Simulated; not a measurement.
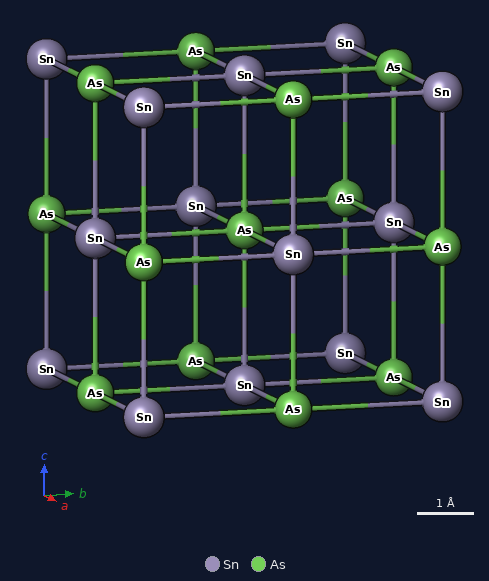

Phonons of crystalline SnAs, space group Fm-3m (No. 225), at the zone centre. The picture is a ball-and-stick view of the conventional cell (4 times the calculation's cell), seen slightly off an axis. Lengths and directions refer to the drawn axes.

Computed with DFT LDA, scalar-relativistic, plane waves, PAW. Settings: plane-wave cutoff 420 eV; k-point mesh 12 × 12 × 12; occupations fermi dirac; smearing width 0.15 eV; no spin polarisation.

The frequencies depend somewhat on the k-mesh and the smearing.

> Which optical modes does it have, at what frequencies, and is it stable there?

The calculation's cell holds 2 atoms, so there are 3 optical modes, in 1 level. The optical modes span T₁u. No level is unstable.

```tsv
level	symmetry	frequency (cm⁻¹)	activity
1	T₁u	95	infrared-active
```

In this calculation the crystal has no gap, so free carriers would screen its infrared response.

The displacement patterns (one member of each degenerate set):

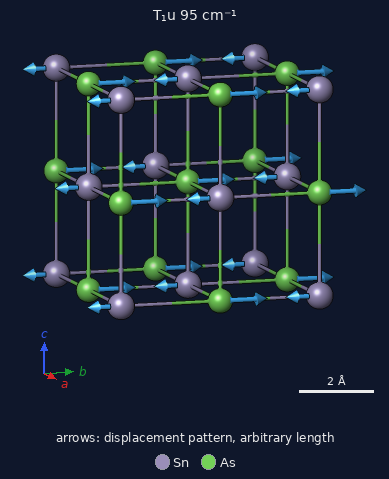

Run time: a run of the LDA phonon calculation behind this took 49 s of wall time on one thread of AMD EPYC (Zen 3), with a peak memory of 0.72 GiB. The command was `dft run input.yaml --threads 1 --pin off --max-ram 3072MiB --backend cpu --events-out ev --progress --plain --runs-dir out`. The host was shared, so the time is rough. The program was a development build.
